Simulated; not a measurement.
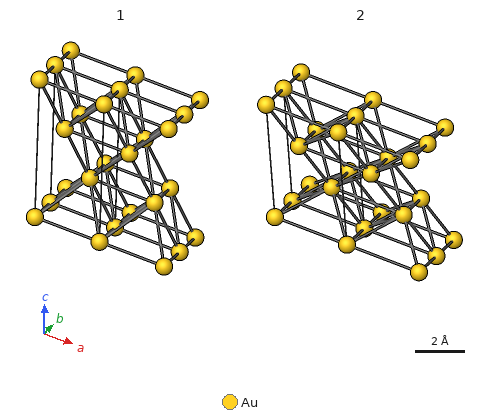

Two geometries of a crystal of Au (set up in Im-3m), drawn at one scale. One is the start of a relaxation, the other its converged end. The picture is a ball-and-stick view of the cell of the calculation, repeated 2 × 2 × 1 with one cell outlined, seen slightly off an axis.

Level of theory: DFT PBEsol, scalar-relativistic, plane waves, PAW. (plane-wave cutoff 420 eV; k-point mesh 14 × 14 × 14; occupations gaussian; smearing width 0.1 eV; no spin polarisation; cell and atoms relaxed; force threshold 0.015 eV/Å; at most 60 steps)

Which geometry has the lower energy?

Structure 1 is the relaxed one. Case: 0 of 3 Au sites taken by Cu, cell and atoms relaxed. After 10 accepted moves (13 points after the start) the energy has fallen by 67.4 meV per cell of the calculation. All forces vanish by symmetry, so only the cell relaxes. The pressure goes from 0.24 to 0.02 GPa. The line search rejected the trial step at point 6 of the run, counted from 0. The SCF was repeated twice at an unchanged geometry on a basis and grid sized afresh for the cell, which shifted the energy by 18.0 meV per cell of the calculation at most. No atom moves by more than 0.005 Å relative to the cell. Cell: a = b 3.242 → 2.907 Å (−10.3 %), c 5.376 → 6.380 Å (+18.7 %), α 107.5° → 103.2°, β 107.5° → 103.2°. Volume −0.2 %. Some distances before and after: Au–Au 3.242 → 2.907 Å, Au–Au 2.808 → 2.877 Å. The space group (tolerance 0.01 Å) goes from Im-3m (No. 229) to I4/mmm (No. 139).

Timing: the PBEsol cell relaxation behind this (3 atoms in its input) took 3.6 min of wall time on one thread of Intel Xeon Platinum 8488C (Sapphire Rapids), with a peak memory of 0.6 GiB. Launch command: `dft run input.yaml --threads 1 --pin off --max-ram 2560MiB --backend cpu --events-out ev --progress --plain --runs-dir out`. The host was shared with other jobs. The program was a development build.
